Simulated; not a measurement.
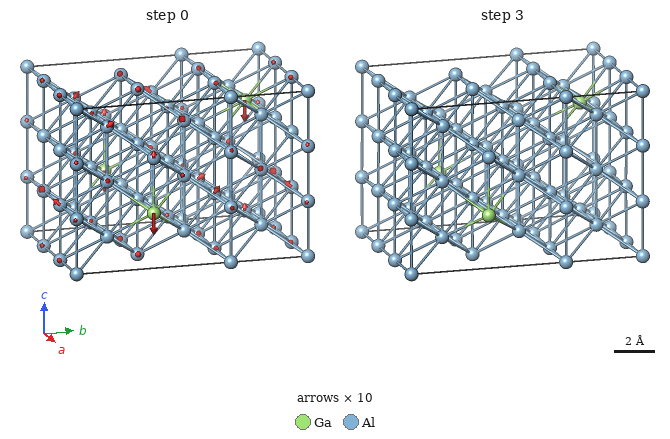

The structure of a defect cell of composition Al₂₅Ga before (left) and after (right) a relaxation, at one scale. The red arrows give the displacements, magnified 10 times.

The picture is a ball-and-stick view of the conventional cell (2 times the calculation's cell), seen slightly off an axis. Lengths and directions refer to the drawn axes.

Case: Ga on a Al site beside a Al vacancy, charge +0, atoms relaxed.

Computed with DFT PBE, scalar-relativistic, plane waves, PAW.

Input
```yaml
crystal:
  lattice:
    - [6.0624313821, 0.0, -6.0624313821]
    - [0.0, 6.0624313821, -6.0624313821]
    - [6.0624313821, 6.0624313821, 0.0]
  atoms:
    - { symbol: Ga, position: [0.6666666667, 0.6666666667, 0.0] }
    - { symbol: Al, position: [0.6666666667, 0.6666666667, 0.3333333333] }
    - { symbol: Al, position: [0.6666666667, 0.6666666667, 0.6666666667] }
    - { symbol: Al, position: [0.6666666667, 0.3333333333, 1.0] }
    - { symbol: Al, position: [0.6666666667, 0.3333333333, 0.6666666667] }
    - { symbol: Al, position: [0.6666666667, 0.0, 0.0] }
    - { symbol: Al, position: [0.6666666667, 0.0, 0.3333333333] }
    - { symbol: Al, position: [0.6666666667, 0.0, 0.6666666667] }
    - { symbol: Al, position: [0.3333333333, 0.6666666667, 1.0] }
    - { symbol: Al, position: [0.3333333333, 0.6666666667, 0.3333333333] }
    - { symbol: Al, position: [0.3333333333, 0.6666666667, 0.6666666667] }
    - { symbol: Al, position: [0.3333333333, 0.3333333333, 0.0] }
    - { symbol: Al, position: [0.3333333333, 0.3333333333, 0.3333333333] }
    - { symbol: Al, position: [0.3333333333, 0.3333333333, 0.6666666667] }
    - { symbol: Al, position: [0.3333333333, 0.0, 0.0] }
    - { symbol: Al, position: [0.3333333333, 0.0, 0.3333333333] }
    - { symbol: Al, position: [0.3333333333, 0.0, 0.6666666667] }
    - { symbol: Al, position: [0.0, 0.6666666667, 0.0] }
    - { symbol: Al, position: [0.0, 0.6666666667, 0.3333333333] }
    - { symbol: Al, position: [0.0, 0.6666666667, 0.6666666667] }
    - { symbol: Al, position: [0.0, 0.3333333333, 0.0] }
    - { symbol: Al, position: [0.0, 0.3333333333, 0.3333333333] }
    - { symbol: Al, position: [0.0, 0.3333333333, 0.6666666667] }
    - { symbol: Al, position: [0.0, 0.0, 0.0] }
    - { symbol: Al, position: [0.0, 0.0, 0.3333333333] }
    - { symbol: Al, position: [0.0, 0.0, 0.6666666667] }
basis:
  ecutwfc: 420
  xc_grid: 2
kpoints:
  mp_grid: { grid: [3, 3, 3], shift: [0.0, 0.0, 0.0] }
hamiltonian:
  xc: pbe
scf:
  occupations: { method: gaussian, width: 0.1 }
output:
  forces: true
  stress: false
  eigenvalues: true
relax:
  adjacent_minimum: "off"
  f_tol: 0.02
  max_steps: 60
```

Command:
```bash
dft run input.yaml --threads 4 --pin off --max-ram 10240MiB --backend cpu --events-out ev --progress --plain --runs-dir out
```

Question: What changed between the two?

Answer: The energy falls by 98.2 meV per cell of the calculation in 3 geometry steps. Largest force component: 0.24 eV/Å at the start, 0.01 eV/Å at the end. The atom that moves furthest is Ga1 (0.12 Å along −c). By element the largest moves are Ga 0.12 Å, Al 0.05 Å. The lattice vectors keep their values. Near-neighbour distances that change, for instance: Ga1–Al8 2.858 → 3.016 Å, Al10–Al25 2.858 → 2.925 Å, Ga1–Al15 2.858 → 2.917 Å, Ga1–Al10 2.858 → 2.805 Å. Cost: 24 s on 4 threads of AMD EPYC 7R43 64-Core Processor (Zen 3), with other jobs on the host, peak memory 1.1 GiB.
